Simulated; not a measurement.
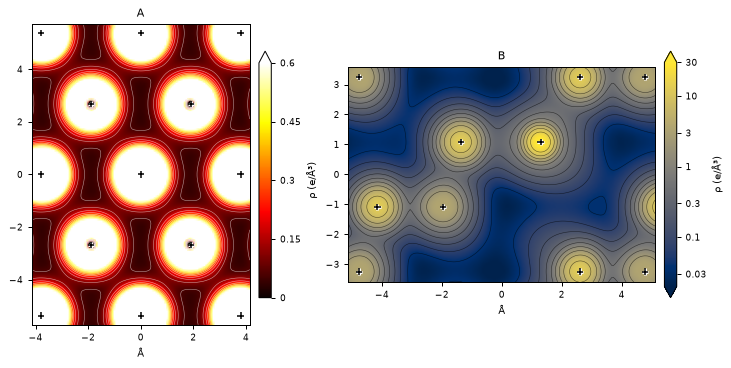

The valence pseudo-density of 2 systems, each on a plane through atoms (crosses mark nuclei in the plane).

All numbers below come from an electronic-structure code, DFT, HSE06, plane waves, PAW.

System 1: TlCl, the (011̄) plane of the conventional cell. Space group Pm-3m; started from the measured structure prototype, which need not be the ambient phase; computed pressure about 2 GPa in this cell.

```xyz
2
Lattice="3.7936 0.0000 0.0000 0.0000 3.7936 0.0000 0.0000 0.0000 3.7936" Properties=species:S:1:pos:R:3 pbc="T T T"
Tl    0.0000    0.0000    0.0000
Cl    1.8968    1.8968    1.8968
```

System 2: In3AsN2, the (110) plane of the conventional cell. Space group P3m1; started from the ordered alloy on zincblende lattice prototype, which need not be the ambient phase.

```yaml
crystal:
  lattice:
    - [3.74195, 0.00000, 0.00000]
    - [-1.87098, 3.24063, 0.00000]
    - [0.00000, 0.00000, 9.54039]
  atoms:
    - { symbol: N, position: [0.00000, 0.00000, 0.02090] }
    - { symbol: N, position: [0.33333, 0.66667, 0.31394] }
    - { symbol: As, position: [0.66667, 0.33333, 0.65640] }
    - { symbol: In, position: [0.33333, 0.66667, 0.08585] }
    - { symbol: In, position: [0.66667, 0.33333, 0.37764] }
    - { symbol: In, position: [0.00000, 0.00000, 0.79527] }
```

Match each panel to its system.

Answer. Panel A is system 1, TlCl: the plane holds Tl and Cl. Tl–Cl (3.29 Å): ρ at the midpoint is about 0.1 e/Å³. Panel B is system 2, In3AsN2: the plane holds N, As and In. In–N (2.15 Å): ρ is about 0.59 e/Å³ halfway.

Timing: of two timed runs behind this (HSE06 single point; inputs of 2 to 6 atoms), the shorter took 10 s of wall time and the longer 85 s, on 4 threads of Arm Neoverse N1. Launch command of the longer: `dft run input.yaml --threads 4 --pin off --max-ram 4608MiB --backend cpu --events-out ev --progress --plain --runs-dir out`. The hosts were shared, and the program was a development build.
